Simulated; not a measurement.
BP: several calculations on one system

## 1. Vibrations

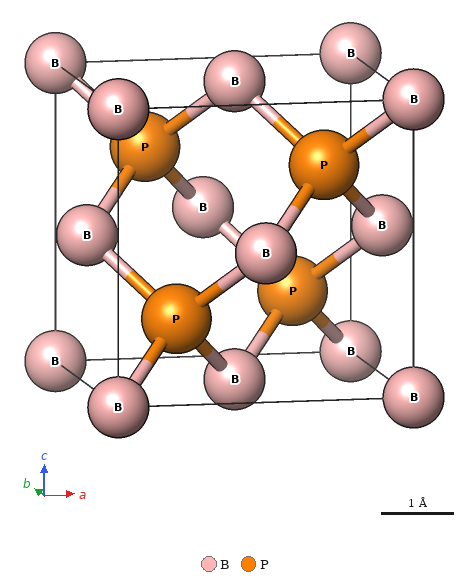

Lattice vibrations of solid BP relaxed at 40 GPa, at the zone centre. A ball-and-stick model of the conventional cell (4 times the calculation's cell), seen slightly off an axis. Lengths and directions refer to the drawn axes.

All numbers below come from DFT LDA, scalar-relativistic, plane waves, PAW.

The input:
```yaml
crystal:
  lattice:
    - [0.0, 2.1236030702, 2.1236030702]
    - [2.1236030702, 0.0, 2.1236030702]
    - [2.1236030702, 2.1236030702, 0.0]
  atoms:
    - { symbol: B, position: [0.0, 0.0, 0.0] }
    - { symbol: P, position: [0.75, 0.75, 0.75] }
basis:
  ecutwfc: 420
kpoints:
  mp_grid: { grid: [12, 12, 12] }
hamiltonian:
  xc: lda
scf:
  occupations: { method: fixed }
output:
  eigenvalues: true
phonons:
  method: dfpt
  dielectric: true
  rigid_motions: translations
  eigenvectors: true
```

Launched with:
```bash
dft run input.yaml --threads 1 --pin off --max-ram 3072MiB --backend cpu --events-out ev --progress --plain --runs-dir out
```

Frequencies are those without the non-analytic (LO–TO) term.

Question: List the optical modes.

Answer: The calculation's cell holds 2 atoms, so there are 3 optical modes, in 1 level. The optical modes span T₂. No level is unstable.

```tsv
level	symmetry	frequency (cm⁻¹)	activity
1	T₂	968	infrared- and Raman-active
```

The modes drawn as arrows (one member of each degenerate set):

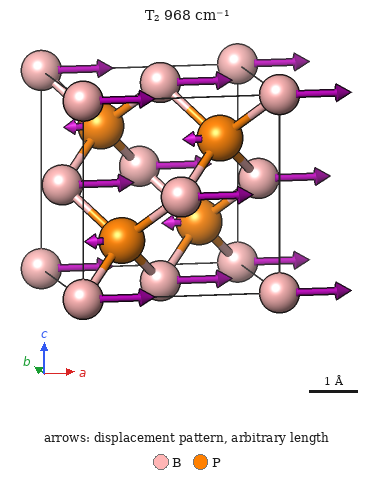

## 2. One mode

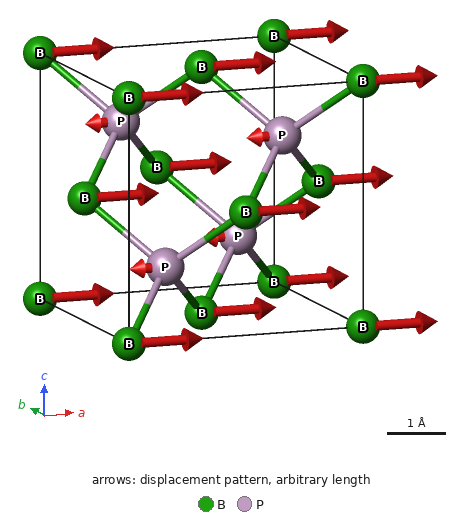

One vibrational mode of solid BP relaxed at 30 GPa at the zone centre. The red arrows give the relative displacements of the atoms. The picture is a ball-and-stick view of the conventional cell (4 times the calculation's cell), seen slightly off an axis. Lengths and directions refer to the drawn axes.

Theory: DFT PBEsol, scalar-relativistic, plane waves, PAW. Settings: plane-wave cutoff 420 eV; k-point mesh 12 × 12 × 12; occupations fixed; target pressure 30 GPa; no spin polarisation.

Frequencies are those without the non-analytic (LO–TO) term.

Describe the mode and give its frequency.

Answer. This is the T₂ mode (triply degenerate; one member of the set is drawn) at 929 cm⁻¹, the only optical level, infrared- and Raman-active by symmetry. The B sublattice moves against the P sublattice, along a; the kinetic energy is shared as B 74 %, P 26 %. Its infrared intensity is 9 (D/Å)²/amu for the set. The value is the transverse one; the longitudinal partner lies at 947 cm⁻¹.

## 3. Softest mode

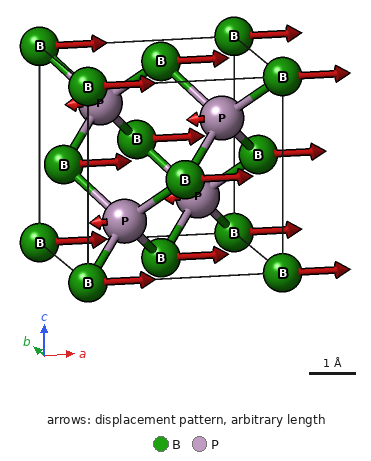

The lowest optical mode of crystalline BP relaxed at 9 GPa, space group F-43m (No. 216), at the zone centre. Displacements are drawn as red arrows; their common scale and sign are arbitrary. The picture is a ball-and-stick view of the conventional cell (4 times the calculation's cell), seen slightly off an axis. Lengths and directions refer to the drawn axes.

The calculation used DFT LDA, scalar-relativistic, plane waves, PAW. Settings: plane-wave cutoff 420 eV; k-point mesh 10 × 10 × 10; occupations fixed; target pressure 9 GPa; no spin polarisation.

Frequencies are those without the non-analytic (LO–TO) term.

Is this crystal at a minimum with respect to the drawn distortion?

Yes: this softest mode has a real frequency, and so have all others here. That speaks for this wave vector alone: the rest of the zone isn't judged here. This is the T₂ mode (triply degenerate; one member of the set is drawn) at 860 cm⁻¹, the only optical level, infrared- and Raman-active by symmetry. The B sublattice moves against the P sublattice, along a; the kinetic energy is shared as B 74 %, P 26 %. Its infrared intensity is 5.4 (D/Å)²/amu for the set. The value is the transverse one; the longitudinal partner lies at 872 cm⁻¹.

Wall time of the runs: LDA phonon run (2 runs), 63 to 79 s each; PBEsol phonon run, 94 s. They ran on one thread of Intel Xeon at 2.5 GHz (Skylake/Cascade Lake). This isn't a like-for-like benchmark. The hosts were shared, so the times are rough. The program was a development build.
